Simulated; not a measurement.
**Geometry relaxation of KAuS**

- system: KAuS (Cmcm, 6 atoms in the cell)
- method: DFT PBE, scalar-relativistic, plane waves, PAW, no spin polarisation

The structure derives from an entry of the Crystallography Open Database. Figures and captions count atoms from 1; the log counts them from 0 in places.

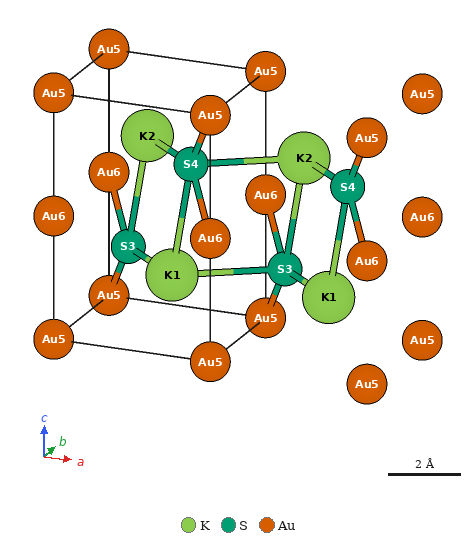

**Figure 1.** The structure as given in the input (ball-and-stick view of the cell of the calculation, repeated 2 × 1 × 1, seen slightly off an axis; atoms are numbered from 1 in the order of the input).

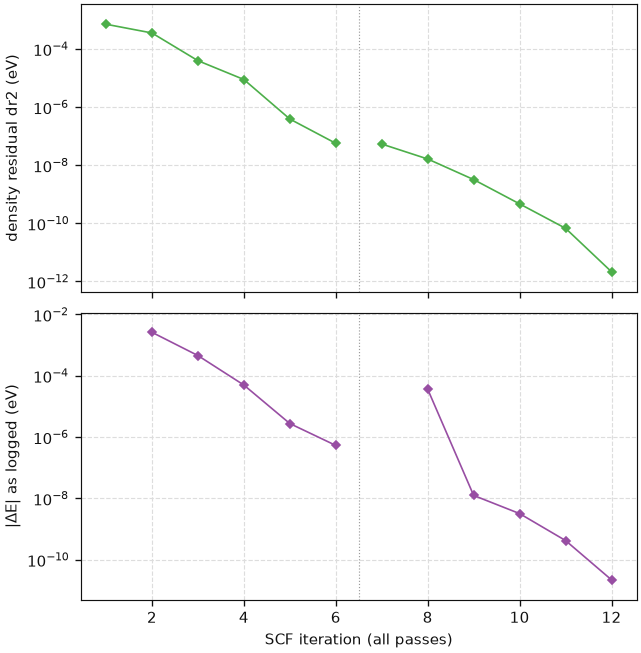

**Figure 2.** Convergence of the self-consistent field: density residual dr2 and size of the energy change against the SCF iteration. The dotted lines part the SCF passes of the relaxation: geometry steps, rejected trials and re-solves on a re-selected basis. The passes take 6 and 6 iterations.

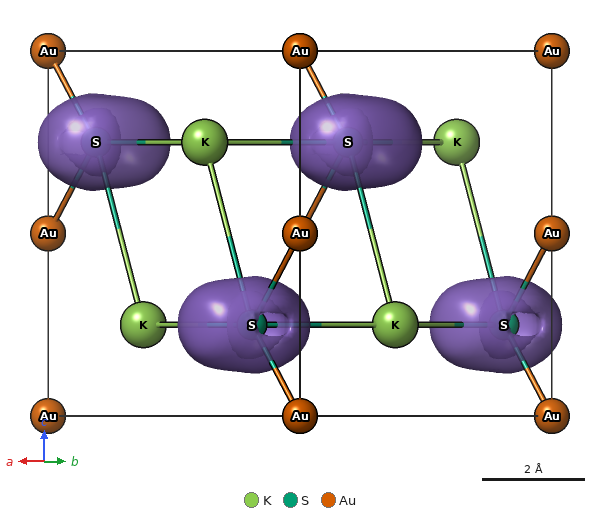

**Figure 3.** Isosurface of the electron localisation function at 0.75 (purple), seen along [110]. Core shells and regions of very low density are left out. Sticks mark near contacts. The outline is the cell set on symmetry axes. Along the contacts the grid gives the following. Au–S (2.33 Å): the ELF is about 0.40 at the midpoint. In a PAW calculation such maps are meaningful between the atoms, not at the nuclei.

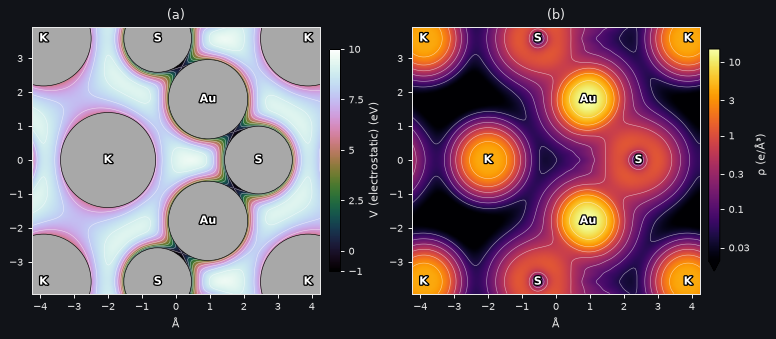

**Figure 4.** (a) electrostatic potential energy of an electron; (b) valence electron density on the (100) plane of the conventional cell. Grey discs, where drawn, cover atomic cores. The plane passes through K, S and Au nuclei. Au–S (2.33 Å): the density is about 0.72 e/Å³ at the midpoint. K–S (3.36 Å): ρ is about 0.07 e/Å³ halfway. Away from the nuclei the density in this plane falls to 0.007 e/Å³ at its lowest. Outside the cores the potential energy rises away from the atoms and is highest about 1.9 Å from the nearest atoms; outside the discs it spans about 11 eV, and its zero is arbitrary.

These pictures come from the run below.

## Input
```yaml
crystal:
  lattice:
    - [3.1985293359, -3.8945413483, 0.0]
    - [3.1985293359, 3.8945413483, 0.0]
    - [0.0, 0.0, 7.1650608049]
  atoms:
    - { symbol: K, position: [0.6218164778, 0.3781835222, 0.25] }
    - { symbol: K, position: [0.3781835222, 0.6218164778, 0.75] }
    - { symbol: S, position: [0.1905402077, 0.8094597923, 0.25] }
    - { symbol: S, position: [0.8094597923, 0.1905402077, 0.75] }
    - { symbol: Au, position: [0.0, 0.0, 0.0] }
    - { symbol: Au, position: [0.0, 0.0, 0.5] }
basis:
  ecutwfc: 420
kpoints:
  mp_grid: { grid: [6, 6, 4] }
hamiltonian:
  xc: pbe
scf:
  occupations: { method: gaussian, width: 0.02 }
output:
  forces: true
  stress: true
  eigenvalues: true
  write_density: true
  write_potential: true
  elf: true
  volumetric_format: npy
relax:
  adjacent_minimum: "off"
  f_tol: 0.005
  max_steps: 80
  cell: { stress_tol: 0.05 }
```

Command:
```bash
dft run input.yaml --threads 1 --pin off --max-ram 3072MiB --backend cpu --events-out ev --progress --plain --runs-dir out
```

## Log
```
Engine: dft, x86_64-unknown-linux-gnu
Pseudopotentials: kind: paw
Pseudopotential: K, paw, valence charge 9, recommended cutoff 420 eV (normal), K.paw
Pseudopotential: S, paw, valence charge 6, recommended cutoff 420 eV (normal), S.paw
Pseudopotential: Au, paw, valence charge 19, recommended cutoff 420 eV (normal), Au.paw
Functional definition: PBE
  parameter kappa = 0.804
  parameter beta = 0.06672455060314922
  exchange = pbe_x(kappa = kappa, mu = beta*pi^2/3)
  correlation = pbe_c(beta = beta)
Crystal: 6 atoms, lattice volume = 178.508 Å³
Basis set: ecut = 420 eV, 3501 PW (Γ), exchange–correlation on 72×72×96 points (8 copies of the dense FFT grid, shifted against one another)
Bands: 41, of which v1, the nominal top of the filled ones, is band 34 counted from 1 (33 counted from 0)
Symmetry: 8 space group operations
Space group: Cmcm (ITA 63), of the structure as read, at distance tolerance 5.6e-5 Å
k-points: 39 of 144
Non-local potential: K, projectors of the file, l = 0: 3, l = 1: 2, l = 2: 2
Non-local potential: S, projectors of the file, l = 0: 2, l = 1: 2, l = 2: 2
Non-local potential: Au, projectors of the file, l = 0: 3, l = 1: 2, l = 2: 2, l = 3: 1
PAW form: soft (Blöchl's): semilocal exchange-correlation on the pseudo side does not see the compensation charge
PAW one-centre angular grid: K, 110 points (default); XC on 64 Gauss nodes
PAW one-centre angular grid: S, 110 points (default); XC on 64 Gauss nodes
PAW one-centre angular grid: Au, 590 points (default); XC on 64 Gauss nodes
Initial density: superposition of atomic densities (neutral atoms: chi_scale 0, normalization atom), corrected by the library's trained network
Initial wavefunctions: pseudopotential atomic-orbital guess
Functional: x = pbe(κ = 0.804, μ = 0.2195149727645171), c = pbe(β = 0.06672455060314922)
SCF iter   1: F=—  HF=-31183.022958 eV  |F-HF|=—  |Δ(HF+E_count)|=         —  Δρ=1.01e-3  dr2=7.08e-4  ethr=1.77e-3  ⟨swp⟩=9.8  Hψ=7424  notcnv=0
preconditioner: auto → Resta (q_TF=auto, 2.323 Å⁻¹)  ε∞=4.4  [insulator: Δε(μ)=2.134 eV  Ē_g=10.473 eV  σ=0.020 eV  W_gap=1.00  n_scr=36 (ndim 8)  ℏωp=19.3 eV  f_vac=0.098  D(μ)=0.00/eV (n_scr^D=0)  ε∞_Penn≈4.4]
SCF iter   2: F=—  HF=-31183.025564 eV  |F-HF|=—  |Δ(HF+E_count)|=   2.61e-3  Δρ=6.04e-4  dr2=3.54e-4  ethr=1.04e-6  ⟨swp⟩=2.4  Hψ=3457  notcnv=0  defer=56
SCF iter   3: F=—  HF=-31183.026020 eV  |F-HF|=—  |Δ(HF+E_count)|=   4.55e-4  Δρ=1.46e-4  dr2=3.94e-5  ethr=5.20e-7  ⟨swp⟩=2.0  Hψ=2286  notcnv=0  defer=56
SCF iter   4: F=—  HF=-31183.026069 eV  |F-HF|=—  |Δ(HF+E_count)|=   4.96e-5  Δρ=7.42e-5  dr2=8.86e-6  ethr=5.79e-8  ⟨swp⟩=2.0  Hψ=2185  notcnv=0  defer=56
SCF iter   5: F=—  HF=-31183.026072 eV  |F-HF|=—  |Δ(HF+E_count)|=   2.75e-6  Δρ=1.15e-5  dr2=3.87e-7  ethr=1.30e-8  ⟨swp⟩=2.0  Hψ=2241  notcnv=0  defer=56
SCF iter   6: F=-31183.026072 eV  HF=-31183.026072 eV  |F-HF|=7.64e-10  |Δ(HF+E_count)|=   5.31e-7  Δρ=5.30e-6  dr2=5.64e-8  ethr=1.47e-10  ⟨swp⟩=13.5  Hψ=11255  notcnv=0
SCF 1 converged in 6 iterations: F = -31183.026072 eV  dr2 = 5.64e-8
  greatest PAW one-centre occupation: 1.000 electrons in one spin orbital (limit 2), on the Au atom at site 5 (counted from 0), in its partial waves of l = 0
relax step   1: F+E_penalty+E_count = -31183.02607247 eV  Δ(F+E_penalty+E_count) = +0.000e0 eV  max|allowed force component| = 3.113e-4 eV/Å  Δτ_max = 0.0000 Å  P = +0.019 GPa  Ω = 178.508 Å³  (6 SCF iters, dr2 threshold 1.00e-7 eV, accepted)
Initial density: handed on by an earlier stage of this run
Initial wavefunctions: pseudopotential atomic-orbital guess (no wavefunctions were taken with the density)
iter 1 solved again at ethr=2.29e-7 eV; its pass at ethr=3.10e-3 eV (dr2=1.56e-4 eV) is discarded
SCF iter   1: F=—  HF=-31183.026036 eV  |F-HF|=—  |Δ(HF+E_count)|=         —  Δρ=5.16e-6  dr2=5.34e-8  ethr=2.29e-7  ⟨swp⟩=3.1  Hψ=11492  notcnv=0
eigensolver tolerance schedule: the retry pair's looser diagonalisation over-reported the residual by 2918.28 of it (diagonalisation noise at 0.28 of the residual, at the tolerance the schedule requests for it); recorded, not acted on — ethr = c·dr2/N_el stays at c = 1.0e-1
preconditioner: auto → Resta (q_TF=auto, 2.323 Å⁻¹)  ε∞=4.4  [insulator: Δε(μ)=2.138 eV  Ē_g=10.472 eV  σ=0.020 eV  W_gap=1.00  n_scr=36 (ndim 8)  ℏωp=19.3 eV  f_vac=0.092  D(μ)=0.00/eV (n_scr^D=0)  ε∞_Penn≈4.4]
SCF iter   2: F=—  HF=-31183.026072 eV  |F-HF|=—  |Δ(HF+E_count)|=   3.63e-5  Δρ=2.60e-6  dr2=1.63e-8  ethr=7.85e-11  ⟨swp⟩=2.6  Hψ=3070  notcnv=0
SCF iter   3: F=—  HF=-31183.026072 eV  |F-HF|=—  |Δ(HF+E_count)|=   1.24e-8  Δρ=8.73e-7  dr2=3.19e-9  ethr=2.40e-11  ⟨swp⟩=2.0  Hψ=2472  notcnv=0
SCF iter   4: F=—  HF=-31183.026072 eV  |F-HF|=—  |Δ(HF+E_count)|=   3.17e-9  Δρ=3.82e-7  dr2=4.65e-10  ethr=4.69e-12  ⟨swp⟩=2.0  Hψ=2534  notcnv=0
SCF iter   5: F=—  HF=-31183.026072 eV  |F-HF|=—  |Δ(HF+E_count)|=  4.18e-10  Δρ=1.70e-7  dr2=6.71e-11  ethr=1.00e-12  ⟨swp⟩=2.0  Hψ=2534  notcnv=0
SCF iter   6: F=-31183.026072 eV  HF=-31183.026072 eV  |F-HF|=1.09e-11  |Δ(HF+E_count)|=  2.18e-11  Δρ=3.40e-8  dr2=2.14e-12  ethr=1.00e-12  ⟨swp⟩=6.2  Hψ=7147  notcnv=0
SCF 2 converged in 6 iterations: F = -31183.026072 eV  dr2 = 2.14e-12
relax step   2: F+E_penalty+E_count = -31183.02607249 eV  Δ(F+E_penalty+E_count) = -2.014e-8 eV  max|allowed force component| = 3.111e-4 eV/Å  Δτ_max = 0.0000 Å  P = +0.018 GPa  Ω = 178.508 Å³  stress off target by 4.65e-2 GPa  SCF on the basis re-selected at this cell (its energy is not comparable with the rows above)  (6 SCF iters)
basis re-selected at this cell: Δ(F+E_penalty+E_count) = -2.014e-8 eV, ΔP = -0.000 GPa vs the last step (what re-selecting the basis moved, of the pressure what is left beyond the Pulay correction that the steps carried, after the strain that the cell walked since its last selection, with what the two solves' SCF thresholds leave and, on support functions, any second-order correction that the steps lacked; it is no measure of the basis error at this ecutwfc). This SCF's stress stands 4.65e-2 GPa from its target on what of the cell is left free (relax.cell.stress_tol is 5.00e-2 GPa) and its largest allowed force component is 3.11e-4 eV/Å (relax.f_tol is 5.00e-3 eV/Å): within both
SCF converged after 6 iterations
Free energy (F): -31183.026072 eV
Harris-Foulkes:  -31183.026072 eV  (|F-HF|=1.09e-11)
Internal energy: -31183.026072 eV  (E = F + TS)
E sigma→0 (E₀):  -31183.026072 eV
Fermi energy:    6.850540 eV
--- Per-component energies (eV) ---
  E_band       = -1125.297399
  E_kinetic    = 1932.901667
  E_local      = -8089.238126  (includes V_loc(G=0)·N_el)
  E_nonlocal   = 227.803839
  E_hartree    = 3324.840977
  E_xc         = -920.865283
  E_vxc        = -1055.062889  (∫ρ·V_xc dr)
  E_paw        = -22177.413031  (= ΣΔE_a)
  E_vpaw       = -791.386577  (= ΣTr[D̂ρ^β])
  E_aug_tail   = 0.002808  (compensation charges beyond the density's cutoff)
  E_ewald      = -5481.058923
  E_smearing   = -0.000000  (= −TS)
  E_closure    = 0.000000  (closes the sum)
  Σ components = -31183.026072   (vs F -31183.026072, Δ=0.00e0)
--- Forces (eV/Å), atoms counted from 1 ---
  atom   1  K      0.00000000    -0.00002724     0.00000000
  atom   2  K      0.00000000     0.00002724     0.00000000
  atom   3  S      0.00000000     0.00031108     0.00000000
  atom   4  S      0.00000000    -0.00031108     0.00000000
  atom   5  Au     0.00000000     0.00000000    -0.00000000
  atom   6  Au    -0.00000000     0.00000000     0.00000000
  max |Σ_I F_I| component: 1.58e-30 eV/Å
--- Stress (GPa, compression-positive) ---
        0.002674       0.000000       0.000000
        0.000000       0.006233       0.000000
        0.000000       0.000000       0.046525
  P = ⅓ Tr σ = 0.0185 GPa (0.185 kbar)
--- Band table (eV; the first three rows and the last of 39) ---
  k-point 0: bands = ["-98.8755", "-98.8754", "-50.5944", "-50.5887", "-50.2205", "-50.2173", "-50.1697", "-50.1692", "-24.2187", "-24.2087", "-7.8548", "-7.7251", "-7.7233", "-7.7036", "-7.6566", "-7.6516", "-6.9481", "-6.0539", "-0.3393", "0.8242", "1.4640", "2.1269", "2.4703", "2.5343", "2.6913", "2.7753", "2.9497", "3.0297", "3.4421", "3.6593", "3.8143", "3.9845", "4.2564", "5.6607", "7.9485", "8.1130", "8.7604", "10.4326", "10.6503", "11.6213", "11.9053"]
  k-point 1: bands = ["-98.8755", "-98.8755", "-50.5936", "-50.5896", "-50.2200", "-50.2178", "-50.1697", "-50.1693", "-24.2172", "-24.2101", "-7.8430", "-7.7609", "-7.7082", "-7.7021", "-7.6558", "-7.6523", "-6.8309", "-6.2053", "-0.0286", "0.9328", "1.5685", "1.8908", "2.1533", "2.2515", "2.7322", "2.7382", "2.9172", "2.9594", "2.9774", "3.4944", "4.2634", "4.4419", "4.5613", "5.5163", "8.2760", "8.6263", "8.8611", "9.8565", "10.1589", "11.2901", "11.5669"]
  k-point 2: bands = ["-98.8755", "-98.8755", "-50.5916", "-50.5916", "-50.2189", "-50.2189", "-50.1695", "-50.1695", "-24.2137", "-24.2137", "-7.8085", "-7.8085", "-7.7018", "-7.7018", "-7.6541", "-7.6541", "-6.5349", "-6.5349", "0.7079", "0.7079", "1.6287", "1.6287", "1.8610", "1.8610", "2.8370", "2.8370", "2.8455", "2.8455", "3.0873", "3.0873", "4.6277", "4.6277", "5.1050", "5.1050", "9.0796", "9.0796", "9.2110", "9.2110", "10.0314", "10.0314", "11.1882"]
  k-point 38: bands = ["-98.8755", "-98.8755", "-50.5916", "-50.5916", "-50.2189", "-50.2189", "-50.1695", "-50.1695", "-24.2125", "-24.2125", "-7.8201", "-7.8201", "-7.7209", "-7.7209", "-7.6707", "-7.6707", "-6.4800", "-6.4800", "0.6212", "0.6212", "1.6515", "1.6515", "1.8757", "1.8757", "2.8007", "2.8007", "2.9387", "2.9387", "3.3614", "3.3614", "4.5369", "4.5369", "4.7134", "4.7134", "8.2827", "8.2827", "9.7501", "9.7501", "10.4306", "10.4306", "11.5263"]
--- Relaxed structure (1 steps of the walk, 1 accepted, 1 SCFs on fresh bases) ---
  F+E_penalty+E_count = -31183.02607249 eV   max|allowed force component| = 3.111e-4 eV/Å   (the final SCF, on the basis selected at the relaxed cell)
  cell:  # Å, volume = 178.5075 Å³
    - [3.1985293359, -3.8945413483, 0.0]
    - [3.1985293359, 3.8945413483, 0.0]
    - [0.0, 0.0, 7.1650608049]
  atoms:
    - { symbol: K, position: [0.6218164778, 0.37818352219999996, 0.25] }
    - { symbol: K, position: [0.37818352219999996, 0.6218164778, 0.75] }
    - { symbol: S, position: [0.19054020769999996, 0.8094597923, 0.25] }
    - { symbol: S, position: [0.8094597923, 0.19054020769999996, 0.75] }
    - { symbol: Au, position: [0.0, 0.0, 0.0] }
    - { symbol: Au, position: [0.0, 0.0, 0.5] }
```

## Trajectory as extended XYZ (Å, eV, eV/Å), 2 frames, from step=1 to step=2
```
6
Lattice="3.1985 -3.8945 0.0000 3.1985 3.8945 0.0000 0.0000 0.0000 7.1651" Properties=species:S:1:pos:R:3:forces:R:3 step=1 energy=-31183.02607 pressure_GPa=0.02
K     3.1985   -0.9488    1.7913    0.0000   0.0000   0.0000
K     3.1985    0.9488    5.3738    0.0000   0.0000   0.0000
S     3.1985    2.4104    1.7913    0.0000   0.0003   0.0000
S     3.1985   -2.4104    5.3738    0.0000  -0.0003   0.0000
Au    0.0000    0.0000    0.0000    0.0000   0.0000   0.0000
Au    0.0000    0.0000    3.5825    0.0000   0.0000   0.0000
6
Lattice="3.1985 -3.8945 0.0000 3.1985 3.8945 0.0000 0.0000 0.0000 7.1651" Properties=species:S:1:pos:R:3:forces:R:3 step=2 energy=-31183.02607 pressure_GPa=0.02
K     3.1985   -0.9488    1.7913    0.0000   0.0000   0.0000
K     3.1985    0.9488    5.3738    0.0000   0.0000   0.0000
S     3.1985    2.4104    1.7913    0.0000   0.0003   0.0000
S     3.1985   -2.4104    5.3738    0.0000  -0.0003   0.0000
Au    0.0000    0.0000    0.0000    0.0000   0.0000   0.0000
Au    0.0000    0.0000    3.5825    0.0000   0.0000   0.0000
```

## Summary

```tsv
quantity	value
outcome	converged
space group (tolerance 0.01 Å)	Cmcm (63)
electrons treated	68
free energy	−31183.0261 eV
Fermi energy	6.851 eV
gap on the k-point mesh	2.14 eV
pressure	0.02 GPa
final volume	178.51 Å³
largest force (length of the vector) at the end	under 0.001 eV/Å
final cell	a = 5.040 Å, b = 5.040 Å, c = 7.165 Å, α = 90.00°, β = 90.00°, γ = 101.21°
hardware	1 thread of an x86-64 CPU, shared host
wall time	19 s
peak memory	0.59 GiB
```

## Remarks

Spin–orbit coupling is left out, which matters for Au.
